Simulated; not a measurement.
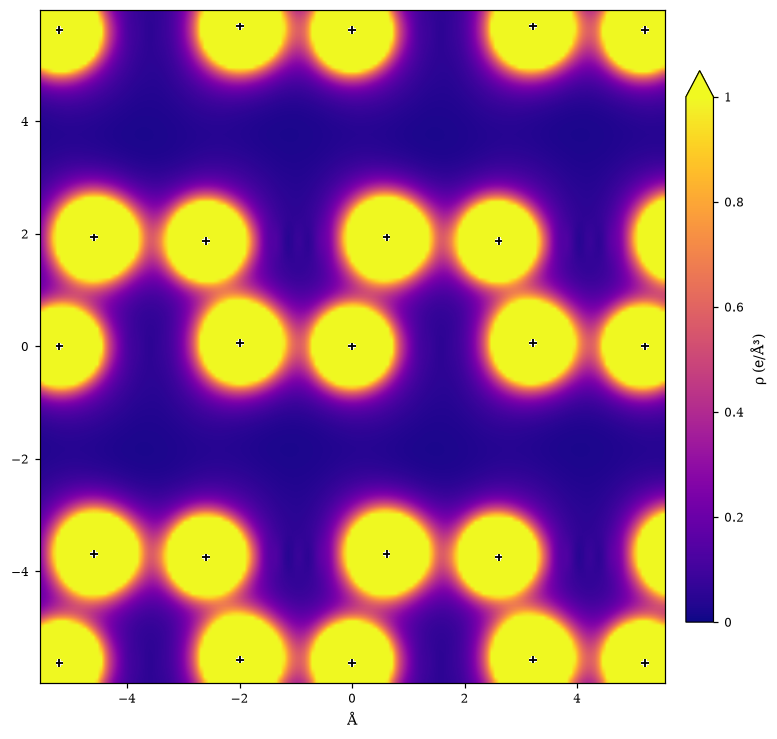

The valence electron density on a plane through atoms (crosses mark nuclei in the plane).

Theory: DFT PBE, scalar-relativistic, plane waves, PAW.

Candidates:
A. ZnO, a = 3.25 Å, b = 3.25 Å, c = 5.20 Å, α = 90.00°, β = 90.00°, γ = 120.00°. Space group P1; changed on purpose from its base cell (all O atoms moved +0.062 Å, as atom 3 along Cartesian [1 -1 0]); not relaxed (largest force 0.5 eV/Å); computed pressure about 5 GPa in this cell.
B. TaN, a = 4.71 Å, b = 4.71 Å, c = 4.71 Å, α = 90.00°, β = 90.00°, γ = 90.00°. Space group Fm-3m; changed on purpose from its base cell (strain +0.080 along x and y, +0.080 along z, atoms carried along); computed pressure about −41 GPa in this cell.
C. SiC, a = 3.22 Å, b = 3.22 Å, c = 10.53 Å, α = 90.00°, β = 90.00°, γ = 120.00°. Space group P6₃mc; a structure from a database of computed crystals, not necessarily the ambient phase; changed on purpose from its base cell (strain +0.040 along x and y, +0.040 along z, atoms carried along); computed pressure about −20 GPa in this cell.

Which system is this?

Candidate A: ZnO on the (110) plane of the conventional cell, which holds Zn and O. Zn–O (1.92 Å): ρ at the midpoint is about 0.68 e/Å³. Zn–O (1.99 Å): ρ is about 0.59 e/Å³ halfway.

Run times: 3 timed runs behind this (PBE single point; inputs of 2 to 8 atoms) took 2.8 to 23 s of wall time each, on 1 to 2 threads of Intel Xeon 6975P-C (Granite Rapids). Launch command of the longest: `dft run input.yaml --threads 1 --pin off --max-ram 2560MiB --backend cpu --events-out ev --progress --plain --runs-dir out`. The hosts were shared with other jobs. The program was a development build.
